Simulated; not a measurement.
**Run report: AlAs, single-point calculation**

System: AlAs (slab, 12 atoms in the cell).
Method: DFT PBE, scalar-relativistic, plane waves, PAW, no spin polarisation.

The structure derives from an entry of the Crystallography Open Database. It belongs to a series of runs on one base structure; here: repeats removed: -2. Figures and captions count atoms from 1; the log counts them from 0 in places.

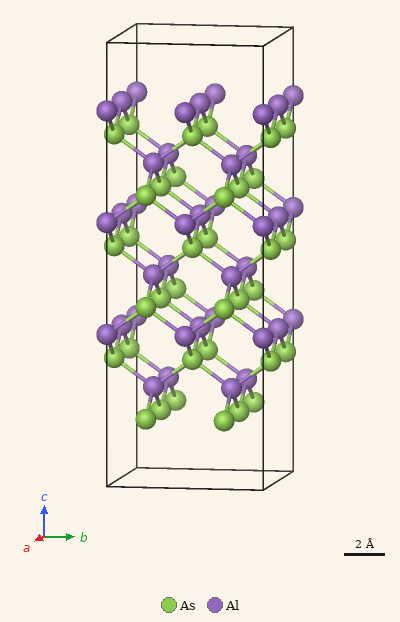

The structure as given in the input (ball-and-stick view of the 2 × 2 repeat of the cell, with the vacuum cut short, seen slightly off an axis). An atom can appear more than once, as a periodic image. Near neighbours in the periodic cell (some may lie outside the picture): As has 2 Al at 2.48 Å; Al has 4 As at 2.48 Å; As has 4 Al at 2.48 Å; Al has 2 As at 2.48 Å.

**The input**
```yaml
crystal:
  lattice:
    - [4.0500342343, 0.0, 0.0]
    - [0.0, 4.0500342343, 0.0]
    - [0.0, 0.0, 30.7509366913]
  atoms:
    - { symbol: As, position: [0.0, 0.5, 0.2438950096] }
    - { symbol: Al, position: [0.5, 0.5, 0.2904595533] }
    - { symbol: As, position: [0.5, 0.0, 0.337024097] }
    - { symbol: Al, position: [0.0, 0.0, 0.3835886407] }
    - { symbol: As, position: [0.0, 0.5, 0.4301531844] }
    - { symbol: Al, position: [0.5, 0.5, 0.4767177281] }
    - { symbol: As, position: [0.5, 0.0, 0.5232822719] }
    - { symbol: Al, position: [0.0, 0.0, 0.5698468156] }
    - { symbol: As, position: [0.0, 0.5, 0.6164113593] }
    - { symbol: Al, position: [0.5, 0.5, 0.662975903] }
    - { symbol: As, position: [0.5, 0.0, 0.7095404467] }
    - { symbol: Al, position: [0.0, 0.0, 0.7561049904] }
basis:
  ecutwfc: 420
kpoints:
  mp_grid: { grid: [7, 7, 1] }
hamiltonian:
  xc: pbe
scf:
  occupations: { method: gaussian, width: 0.05 }
output:
  forces: true
  stress: true
  eigenvalues: true
efield:
  axis: 3
  dipole_correction: true
  ramp_width: 0.04
```

Command:
```bash
dft run input.yaml --threads 1 --pin off --max-ram 2560MiB --backend cpu --events-out ev --progress --plain --runs-dir out
```

**What the program printed**
```
Engine: dft, x86_64-unknown-linux-gnu
Pseudopotentials: kind: paw
Pseudopotential: As, paw, valence charge 15, recommended cutoff 420 eV (normal), As.paw
Pseudopotential: Al, paw, valence charge 3, recommended cutoff 420 eV (normal), Al.paw
Functional definition: PBE
  parameter kappa = 0.804
  parameter beta = 0.06672455060314922
  exchange = pbe_x(kappa = kappa, mu = beta*pi^2/3)
  correlation = pbe_c(beta = beta)
Crystal: 12 atoms, lattice volume = 504.401 Å³
Basis set: ecut = 420 eV, 9903 PW (Γ), exchange–correlation on 60×60×432 points (8 copies of the dense FFT grid, shifted against one another)
Bands: 66, of which v1, the nominal top of the filled ones, is band 54 counted from 1 (53 counted from 0)
Symmetry: 4 space group operations
Space group: Pmm2 (ITA 25), of the structure as read, at distance tolerance 8.0e-5 Å
k-points: 16 of 49
Non-local potential: As, projectors of the file, l = 0: 2, l = 1: 2, l = 2: 3, l = 3: 1
Non-local potential: Al, projectors of the file, l = 0: 2, l = 1: 2, l = 2: 1
PAW form: soft (Blöchl's): semilocal exchange-correlation on the pseudo side does not see the compensation charge
PAW one-centre angular grid: As, 590 points (default); XC on 64 Gauss nodes
PAW one-centre angular grid: Al, 110 points (default); XC on 64 Gauss nodes
Initial density: superposition of atomic densities (neutral atoms: chi_scale 0, normalization atom), corrected by the library's trained network
Initial wavefunctions: pseudopotential atomic-orbital guess
Functional: x = pbe(κ = 0.804, μ = 0.2195149727645171), c = pbe(β = 0.06672455060314922)
SCF iter   1: F=—  HF=-32363.816889 eV  |F-HF|=—  |Δ(HF+E_count)|=         —  Δρ=5.84e-3  dr2=1.11e1  ethr=1.77e-3  p=0.101 e·Å  D=3.62e-2 V/Å  ΔV_dip=-1.11 eV  dr2_dipole=1.25e1  V_vac-E_F(+/−)=4.75/5.86 eV  ⟨swp⟩=7.0  Hψ=4367  notcnv=0  defer=11
efield: sawtooth ramp at fractional position 0.9800 (placed from the atoms, in the widest stretch of the axis that holds none; the zero of the levels goes with the place), width 0.0400; the density the first Hamiltonian is built on has a dipole p = 0.101 e·Å; the dipole correction subtracts the counter field D = 3.62e-2 V/Å, which shifts the + side's vacuum level by -1.11 eV against the − side's; the planar-averaged density in the ramp window peaks in size at 4.8e-5 e/Å³
preconditioner: auto → LDOS  [metal: Δε(μ)=0.042 eV  Ē_g=7.740 eV  σ=0.050 eV  W_gap=0.42  n_scr=80 (ndim 8)  ℏωp=11.5 eV  f_vac=0.391  D(μ)=4.95/eV (n_scr^D=12)  β→1.0]
SCF iter   2: F=—  HF=-32364.393241 eV  |F-HF|=—  |Δ(HF+E_count)|=   5.76e-1  Δρ=1.15e-2  dr2=4.56e1  ethr=1.77e-3  p=0.203 e·Å  D=7.29e-2 V/Å  ΔV_dip=-2.24 eV  dr2_dipole=5.12e1  V_vac-E_F(+/−)=4.03/6.27 eV  ⟨swp⟩=2.2  Hψ=1287  notcnv=0  defer=59  recentre
SCF iter   3: F=—  HF=-32363.692076 eV  |F-HF|=—  |Δ(HF+E_count)|=   7.01e-1  Δρ=1.92e-3  dr2=1.94e-1  ethr=1.77e-3  p=0.129 e·Å  D=4.63e-2 V/Å  ΔV_dip=-1.42 eV  dr2_dipole=1.36e-1  V_vac-E_F(+/−)=4.62/6.05 eV  ⟨swp⟩=1.8  Hψ=1373  notcnv=0  defer=25
SCF iter   4: F=—  HF=-32363.686751 eV  |F-HF|=—  |Δ(HF+E_count)|=   5.33e-3  Δρ=1.60e-3  dr2=1.85e-1  ethr=1.80e-4  p=0.131 e·Å  D=4.70e-2 V/Å  ΔV_dip=-1.45 eV  dr2_dipole=2.09e-1  V_vac-E_F(+/−)=4.63/6.07 eV  ⟨swp⟩=1.9  Hψ=1190  notcnv=0  defer=81
SCF iter   5: F=—  HF=-32363.683892 eV  |F-HF|=—  |Δ(HF+E_count)|=   2.86e-3  Δρ=7.68e-4  dr2=1.33e-2  ethr=1.71e-4  p=0.120 e·Å  D=4.29e-2 V/Å  ΔV_dip=-1.32 eV  dr2_dipole=3.17e-3  V_vac-E_F(+/−)=4.73/6.05 eV  ⟨swp⟩=1.2  Hψ=977  notcnv=0  defer=81
SCF iter   6: F=—  HF=-32363.682812 eV  |F-HF|=—  |Δ(HF+E_count)|=   1.08e-3  Δρ=6.68e-4  dr2=4.65e-2  ethr=1.23e-5  p=0.116 e·Å  D=4.15e-2 V/Å  ΔV_dip=-1.28 eV  dr2_dipole=4.70e-2  V_vac-E_F(+/−)=4.76/6.04 eV  ⟨swp⟩=2.0  Hψ=1190  notcnv=0  defer=81
SCF iter   7: F=—  HF=-32363.682230 eV  |F-HF|=—  |Δ(HF+E_count)|=   5.81e-4  Δρ=2.92e-4  dr2=6.09e-3  ethr=1.23e-5  p=0.118 e·Å  D=4.22e-2 V/Å  ΔV_dip=-1.30 eV  dr2_dipole=4.49e-3  V_vac-E_F(+/−)=4.75/6.05 eV  ⟨swp⟩=1.0  Hψ=974  notcnv=0  defer=81
SCF iter   8: F=—  HF=-32363.682155 eV  |F-HF|=—  |Δ(HF+E_count)|=   7.55e-5  Δρ=2.10e-4  dr2=4.58e-3  ethr=5.64e-6  p=0.119 e·Å  D=4.28e-2 V/Å  ΔV_dip=-1.31 eV  dr2_dipole=5.61e-3  V_vac-E_F(+/−)=4.74/6.05 eV  ⟨swp⟩=1.0  Hψ=974  notcnv=0  defer=81
SCF iter   9: F=—  HF=-32363.682092 eV  |F-HF|=—  |Δ(HF+E_count)|=   6.29e-5  Δρ=8.72e-5  dr2=4.42e-4  ethr=4.24e-6  p=0.118 e·Å  D=4.24e-2 V/Å  ΔV_dip=-1.30 eV  dr2_dipole=4.29e-4  V_vac-E_F(+/−)=4.75/6.05 eV  ⟨swp⟩=1.0  Hψ=974  notcnv=0  defer=81
SCF iter  10: F=—  HF=-32363.682067 eV  |F-HF|=—  |Δ(HF+E_count)|=   2.54e-5  Δρ=3.49e-5  dr2=6.93e-5  ethr=4.09e-7  p=0.117 e·Å  D=4.21e-2 V/Å  ΔV_dip=-1.29 eV  dr2_dipole=5.71e-6  V_vac-E_F(+/−)=4.76/6.05 eV  ⟨swp⟩=2.0  Hψ=1276  notcnv=0  defer=81
SCF iter  11: F=—  HF=-32363.682256 eV  |F-HF|=—  |Δ(HF+E_count)|=   1.89e-4  Δρ=2.03e-5  dr2=1.52e-5  ethr=6.42e-8  p=0.117 e·Å  D=4.20e-2 V/Å  ΔV_dip=-1.29 eV  dr2_dipole=3.06e-6  V_vac-E_F(+/−)=4.76/6.05 eV  ⟨swp⟩=1.9  Hψ=1178  notcnv=0  defer=82
SCF iter  12: F=—  HF=-32363.682255 eV  |F-HF|=—  |Δ(HF+E_count)|=   1.37e-6  Δρ=9.54e-6  dr2=3.10e-6  ethr=1.41e-8  p=0.117 e·Å  D=4.20e-2 V/Å  ΔV_dip=-1.29 eV  dr2_dipole=1.95e-6  V_vac-E_F(+/−)=4.76/6.05 eV  ⟨swp⟩=2.0  Hψ=1061  notcnv=0  defer=82
SCF iter  13: F=—  HF=-32363.682254 eV  |F-HF|=—  |Δ(HF+E_count)|=   2.50e-7  Δρ=4.61e-6  dr2=6.54e-7  ethr=2.87e-9  p=0.117 e·Å  D=4.19e-2 V/Å  ΔV_dip=-1.29 eV  dr2_dipole=2.56e-8  V_vac-E_F(+/−)=4.76/6.05 eV  ⟨swp⟩=2.0  Hψ=1112  notcnv=0  defer=82
SCF iter  14: F=—  HF=-32363.682254 eV  |F-HF|=—  |Δ(HF+E_count)|=   1.41e-8  Δρ=2.61e-6  dr2=2.71e-7  ethr=6.05e-10  p=0.117 e·Å  D=4.19e-2 V/Å  ΔV_dip=-1.29 eV  dr2_dipole=1.15e-7  V_vac-E_F(+/−)=4.76/6.05 eV  ⟨swp⟩=2.0  Hψ=1083  notcnv=0  defer=82
SCF iter  15: F=-32363.682254 eV  HF=-32363.682254 eV  |F-HF|=7.32e-8  |Δ(HF+E_count)|=   1.76e-8  Δρ=1.59e-6  dr2=8.22e-8  ethr=9.26e-11  p=0.117 e·Å  D=4.19e-2 V/Å  ΔV_dip=-1.29 eV  dr2_dipole=1.47e-8  V_vac-E_F(+/−)=4.76/6.05 eV  ⟨swp⟩=13.4  Hψ=4699  notcnv=0
SCF 1 converged in 15 iterations: F = -32363.682254 eV  dr2 = 8.22e-8
  greatest PAW one-centre occupation: 0.999 electrons in one spin orbital (limit 2), on the As atom at site 0 (counted from 0), in its partial waves of l = 2
```

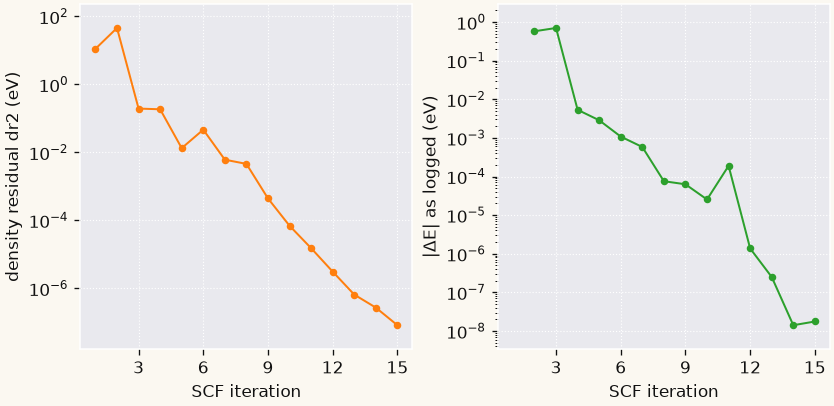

Convergence of the self-consistent field: density residual dr2 and size of the energy change against the SCF iteration. The residual falls unevenly and jumps up by a factor of two or more 2 times on the way down.

```
SCF converged after 15 iterations
Free energy (F): -32363.682254 eV
Harris-Foulkes:  -32363.682254 eV  (|F-HF|=7.32e-8)
Internal energy: -32363.670095 eV  (E = F + TS)
E sigma→0 (E₀):  -32363.676175 eV
Entropy (-TS):   -0.012159 eV (-1.013 meV/atom)
Fermi energy:    1.179115 eV
Dipole field:    D = 0.041805 V/Å  (p = 0.116531 e·Å, saw-weighted, corrected)
Work function:   Φ+ = 4.7596 eV   Φ− = 6.0451 eV
Levels:          The Fermi level and band energies are counted from a zero that moves with the ramp; work functions are not
--- Per-component energies (eV) ---
  E_band       = -2183.236980
  E_kinetic    = 748.136996
  E_local      = -77892.344896  (includes V_loc(G=0)·N_el)
  E_nonlocal   = -3960.155549
  E_hartree    = 39095.920052
  E_xc         = -707.432208
  E_vxc        = -640.804586  (∫ρ·V_xc dr)
  E_paw        = -13816.583766  (= ΣΔE_a)
  E_vpaw       = 1367.853557  (= ΣTr[D̂ρ^β])
  E_aug_tail   = 0.000039  (compensation charges beyond the density's cutoff)
  E_efield     = 0.002436  (sawtooth field / dipole correction)
  E_vefield    = 2.159857  (∫n·V_field dr)
  E_ewald      = 24168.786802
  E_smearing   = -0.012159  (= −TS)
  E_closure    = -0.000000  (closes the sum)
  Σ components = -32363.682254   (vs F -32363.682254, Δ=0.00e0)
--- Forces (eV/Å), atoms counted from 1 ---
  atom   1  As     0.00000000     0.00000000     0.10077195
  atom   2  Al     0.00000000     0.00000000    -0.23876761
  atom   3  As     0.00000000     0.00000000     0.27040203
  atom   4  Al     0.00000000     0.00000000    -0.22570641
  atom   5  As     0.00000000     0.00000000     0.14722396
  atom   6  Al     0.00000000     0.00000000    -0.12553528
  atom   7  As     0.00000000     0.00000000     0.12486303
  atom   8  Al     0.00000000     0.00000000    -0.12304410
  atom   9  As     0.00000000     0.00000000     0.12935075
  atom  10  Al     0.00000000     0.00000000    -0.25107818
  atom  11  As     0.00000000     0.00000000    -0.16902064
  atom  12  Al     0.00000000     0.00000000     0.36052106
  max |Σ_I F_I| component: 1.94e-5 eV/Å
--- Stress (GPa, compression-positive) ---
       -0.063893       0.000000       0.000000
        0.000000      -0.619258       0.000000
        0.000000       0.000000       0.238767
  P = ⅓ Tr σ = -0.1481 GPa (-1.481 kbar)
--- Band table (eV; the first three rows and the last of 16) ---
  k-point 0: bands = ["-33.9634", "-33.9567", "-33.9473", "-33.9364", "-33.9305", "-33.7899", "-33.7874", "-33.7859", "-33.7797", "-33.7763", "-33.6314", "-33.6299", "-33.6275", "-33.6209", "-33.6190", "-33.4673", "-33.4662", "-33.4628", "-33.4562", "-33.4551", "-33.3724", "-33.3122", "-33.3117", "-33.2877", "-33.2838", "-33.2811", "-33.2652", "-33.2557", "-33.1465", "-33.1401", "-10.9275", "-10.5541", "-10.1571", "-9.7147", "-9.2578", "-8.3878", "-4.4529", "-3.7155", "-2.7958", "-1.7295", "-1.3328", "-1.3301", "-0.9419", "-0.9357", "-0.5685", "-0.5179", "-0.4888", "-0.0427", "0.0287", "0.4459", "0.5695", "0.7011", "1.1230", "1.1992", "2.2811", "2.3172", "2.7125", "3.1197", "3.1824", "3.4110", "3.7109", "3.8100", "4.2021", "4.4609", "4.6067", "4.6868"]
  k-point 1: bands = ["-33.9634", "-33.9565", "-33.9473", "-33.9363", "-33.9305", "-33.7899", "-33.7873", "-33.7860", "-33.7795", "-33.7764", "-33.6314", "-33.6298", "-33.6275", "-33.6208", "-33.6190", "-33.4673", "-33.4661", "-33.4629", "-33.4560", "-33.4551", "-33.3723", "-33.3122", "-33.3118", "-33.2877", "-33.2838", "-33.2812", "-33.2650", "-33.2558", "-33.1465", "-33.1401", "-10.8068", "-10.4420", "-10.0616", "-9.6459", "-9.2192", "-8.3730", "-4.3667", "-3.7526", "-3.0495", "-2.3038", "-1.8268", "-1.5554", "-1.2175", "-1.1660", "-0.8401", "-0.8396", "-0.4353", "-0.3949", "0.0079", "0.2164", "0.4563", "1.0375", "1.1114", "1.1574", "1.7910", "2.6760", "3.1086", "3.4291", "3.6013", "3.9760", "4.0666", "4.2674", "4.3789", "4.5510", "4.9633", "5.1425"]
  k-point 2: bands = ["-33.9636", "-33.9561", "-33.9473", "-33.9361", "-33.9307", "-33.7899", "-33.7871", "-33.7861", "-33.7792", "-33.7765", "-33.6314", "-33.6295", "-33.6277", "-33.6205", "-33.6191", "-33.4673", "-33.4659", "-33.4630", "-33.4557", "-33.4553", "-33.3719", "-33.3123", "-33.3118", "-33.2877", "-33.2837", "-33.2814", "-33.2645", "-33.2559", "-33.1465", "-33.1401", "-10.4733", "-10.1420", "-9.8238", "-9.5030", "-9.1648", "-8.3651", "-4.3286", "-4.0520", "-3.6503", "-3.2234", "-2.7545", "-2.3147", "-1.9853", "-1.2723", "-0.9052", "-0.5661", "-0.4544", "-0.2587", "-0.2339", "0.1001", "0.4383", "0.8806", "1.0558", "1.1044", "1.2722", "2.4499", "3.2280", "3.5370", "3.6436", "3.9100", "4.0779", "4.4982", "5.4817", "5.5017", "5.5957", "5.8133"]
  k-point 15: bands = ["-33.9637", "-33.9557", "-33.9477", "-33.9348", "-33.9310", "-33.7902", "-33.7862", "-33.7857", "-33.7789", "-33.7769", "-33.6317", "-33.6281", "-33.6278", "-33.6201", "-33.6195", "-33.4676", "-33.4645", "-33.4631", "-33.4556", "-33.4554", "-33.3713", "-33.3126", "-33.3119", "-33.2880", "-33.2831", "-33.2815", "-33.2635", "-33.2562", "-33.1468", "-33.1392", "-9.4551", "-9.2808", "-9.1248", "-8.9507", "-8.7068", "-7.8446", "-4.5895", "-4.3982", "-4.2209", "-3.9935", "-3.8600", "-3.5286", "-2.3875", "-2.2522", "-1.8869", "-1.7349", "-1.6173", "-1.5108", "-1.3837", "-1.2686", "-1.0536", "-0.7964", "0.5874", "0.6785", "1.1082", "1.4322", "2.8016", "3.0606", "3.4797", "3.5983", "4.0797", "4.3140", "4.6507", "4.7435", "5.4241", "5.6310"]
```

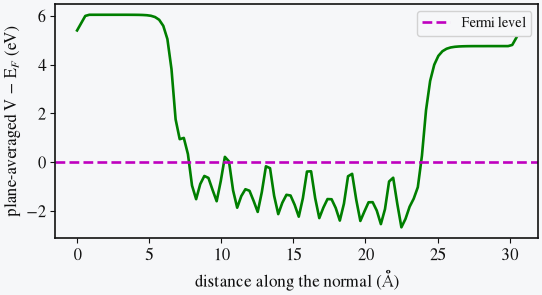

Plane average of the electrostatic potential energy of an electron across the cell, from the Fermi level. The vacuum level lies 4.76 eV above the Fermi level on the upper side and 6.05 eV on the lower.

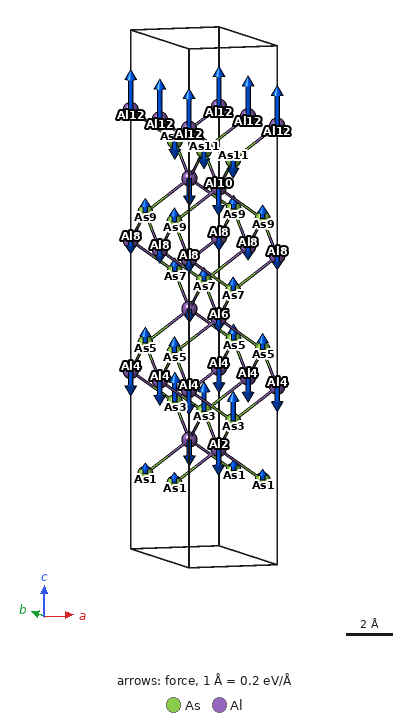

Forces on the atoms as blue arrows (ball-and-stick view of the 1 × 2 repeat of the cell, with the vacuum cut short, seen slightly off an axis; atoms are numbered from 1 in the order of the input). The largest act on Al12 (0.36 eV/Å); As3 (0.27 eV/Å); Al10 (0.25 eV/Å); Al2 (0.24 eV/Å), among others. The geometry is not a stationary point of this energy.

**Key numbers**

| quantity | value |
| --- | --- |
| outcome | converged |
| electrons treated | 108 |
| free energy | −32363.6823 eV |
| work function, top face | 4.76 eV |
| work function, bottom face | 6.05 eV |
| Fermi energy | 1.179 eV |
| gap on the k-point mesh | none (metallic) |
| work function (upper face) | 4.76 eV |
| largest force (length of the vector) | 0.361 eV/Å |
| hardware | 1 thread of Intel Xeon @ 2.50GHz (Skylake/Cascade Lake), 192 GiB of memory available, shared host |
| wall time | 64 s |
| peak memory | 0.83 GiB |
